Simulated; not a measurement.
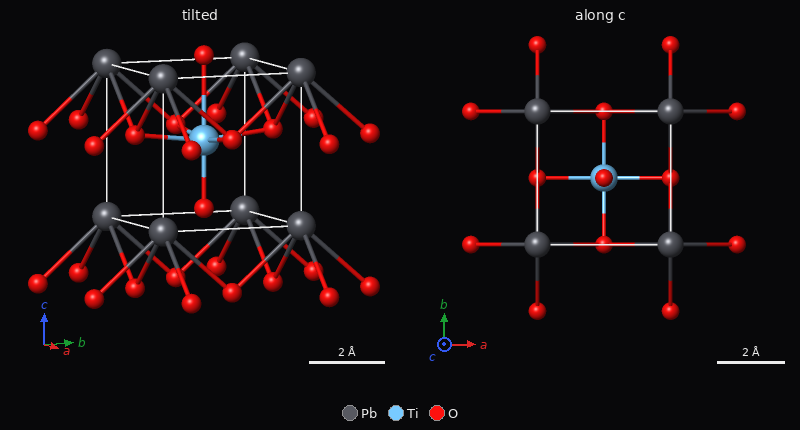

Ball-and-stick model, viewed slightly off an axis and along the c axis. The parallelepiped is the conventional unit cell. A few atoms beyond the faces are included. Cell: a = 3.99 Å, b = 3.99 Å, c = 4.12 Å, α = 90.00°, β = 90.00°, γ = 90.00°.

The model is a measured structure from the Crystallography Open Database, scaled to 104.2 % of the listed volume; its atoms and cell weren't optimised. An electronic-structure calculation with the program was run on it.

**What structure is drawn here?**

Its composition is TiPbO₃. The atoms follow space group P4mm (No. 99); the Bravais lattice is primitive tetragonal. Cell content 1 Ti, 1 Pb, 3 O; Z = 1. The coordination shell of Pb holds four O at about 2.6 Å. The neighbours of Ti are six O in a distorted octahedral arrangement at about 1.8 to 2.3 Å. O takes two kinds of site: 1b with two Ti in a nearly linear arrangement at about 1.8 to 2.3 Å; 2c with two Pb and two Ti (about 2.6 Å to Pb, 2.0 Å to Ti). The bonds build a three-dimensional framework.

The calculation: unnamed code, DFT, PAW plane waves, r2SCAN, with plane-wave cutoff 500 eV, the zone sampled with 7×7×6 points, Gaussian smearing of 0.25 eV, no spin polarisation.

**How large a gap does the method give, if there is one?**

A semiconductor at this level, with a gap of 2.25 eV on the k-mesh.

**Give the Bader charge of each element.**

Ti +2.32 e; Pb +1.44 e; O -1.27 to -1.22 e.

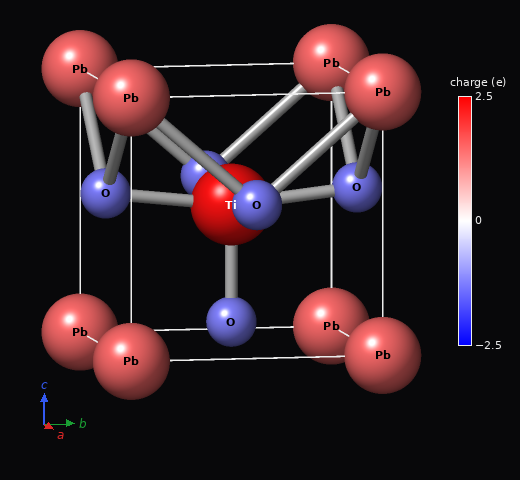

The atoms coloured by those charges. The run's cell of 5 atoms is drawn.

**Is this an equilibrium geometry for the method given?**

No. The largest force is 0.61 eV/Å, on Ti. The pressure is -8.6 GPa, so the cell would contract.

Run time: the run behind this (5 atoms in its input) took 48 s of wall time on one thread (processor not recorded). The program was a development build.
